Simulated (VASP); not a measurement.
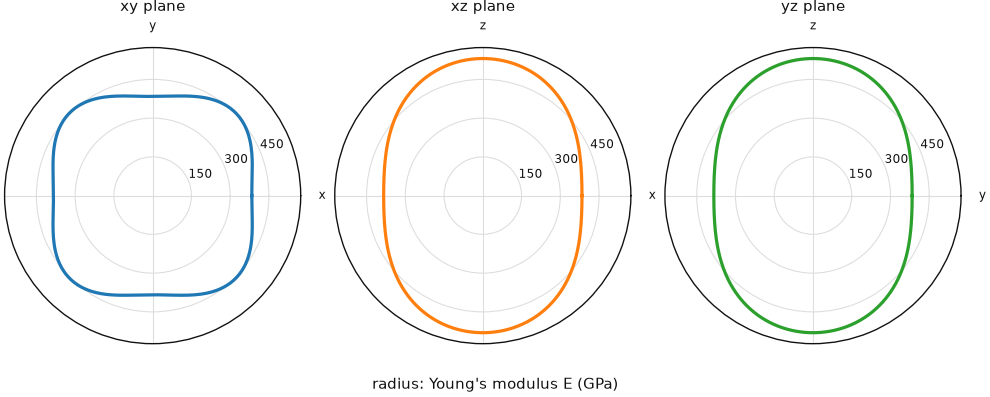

The picture above shows the Young's modulus as a function of direction in the xy, xz and yz planes.

Computed with VASP 6.6.1: plane-wave DFT, no spin polarisation; elastic constants in Voigt order on the axes of the given cell. Level: PBEsol.

For which of these solids was it computed?
A. Si₂W, I4/mmm (No. 139), 13.4 Å³/atom
B. YS, Fm-3m (No. 225), 20.4 Å³/atom
C. TiAs, P6_3/mmc (No. 194), 17.1 Å³/atom

Answer. A, Si₂W: E along x, y, z: 384, 384, 531 GPa. The others give: YS, E along x, y, z: 262, 262, 262 GPa; TiAs, E along x, y, z: 130, 130, 136 GPa.

Time and hardware: 3 timed runs behind this (PBEsol elastic-constant; inputs of 2 to 4 atoms) took 10 to 19 min of wall time each, on one MPI rank of various Intel Xeon processors. The hosts were shared, so the times are rough.
